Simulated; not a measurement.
```
Ti O
1.0
     3.03100    0.00000    0.00000
    -1.51550    2.62492    0.00000
     0.00000    0.00000    3.23770
Ti O
1 1
Direct
  0.66667 0.33333 0.00000
  0.00000 0.00000 0.50000
```

Space group P-6m2; computed pressure about −45 GPa in this cell.

These are results of an electronic-structure code, Kohn-Sham DFT of a periodic cell, LDA, built-in PAW, not measurements.

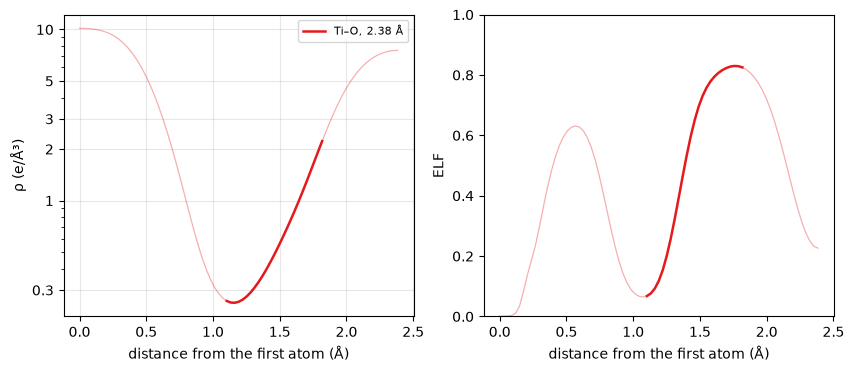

TiO. Valence pseudo-density and ELF along straight lines between neighbouring atoms. Thin, pale parts lie inside the atomic spheres.

Core electrons are frozen (PAW), and the valence fields are smoothed inside the atomic spheres.

> What can be read from the curves?

Ti–O (2.38 Å): ρ at the midpoint is about 0.26 e/Å³; the ELF peaks at about 0.85 in the valence shell of O, 0.6 Å from its nucleus, and is about 0.10 at the midpoint; no shared electron pair shows on this line.

The LDA band structure behind this (2 atoms in its input) needed 2.5 s (wall time) on 2 threads of Arm Neoverse V2, with a peak memory of 0.31 GiB. The host was shared, so the time is rough. The program was a development build.
